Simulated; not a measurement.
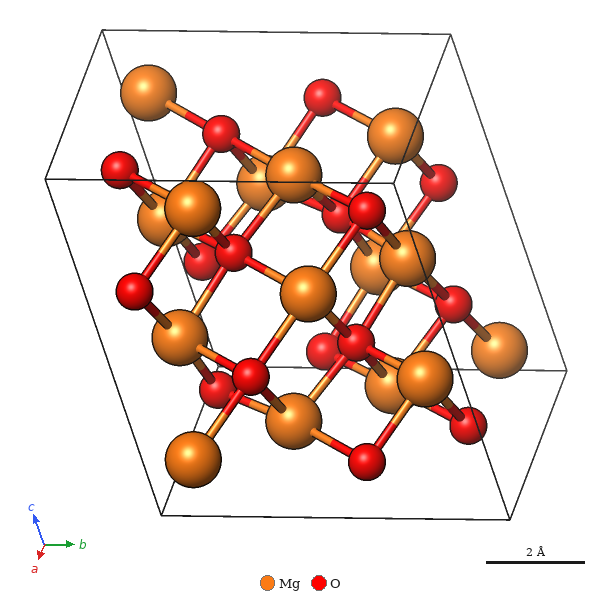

Ball-and-stick representation of a periodic structure, projected from a general direction. The parallelepiped is the supercell. The host is MgO, in a cell of 32 sites, and the cell carries a charge of -2.

> Which defect is modelled here, and what are its neighbours?

A magnesium vacancy. Around the empty site lie six O at about 2.2 Å.

Electronic-structure method: unnamed code, DFT PBEsol, scalar-relativistic, plane waves, PAW. Parameters: wavefunction cutoff 420 eV, 2×2×2 k-mesh, Gaussian smearing of 0.02 eV, collinear spins.

> Does the defective cell carry a moment?

No net moment in this solution.

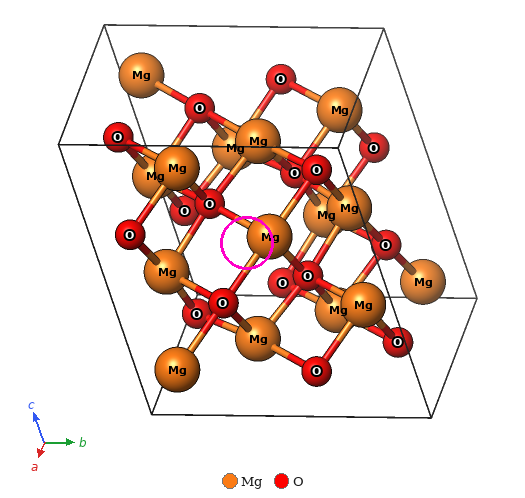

The same cell with a ring at the defect's site.

The atoms were relaxed in the host's cell with DFT PBEsol, scalar-relativistic, plane waves, PAW.

The PBEsol relaxation behind this (31 atoms in its input) took 46 s on 8 threads of Arm Neoverse V1, with a peak memory of 1.8 GiB. The machine was shared, and the program was a development build.
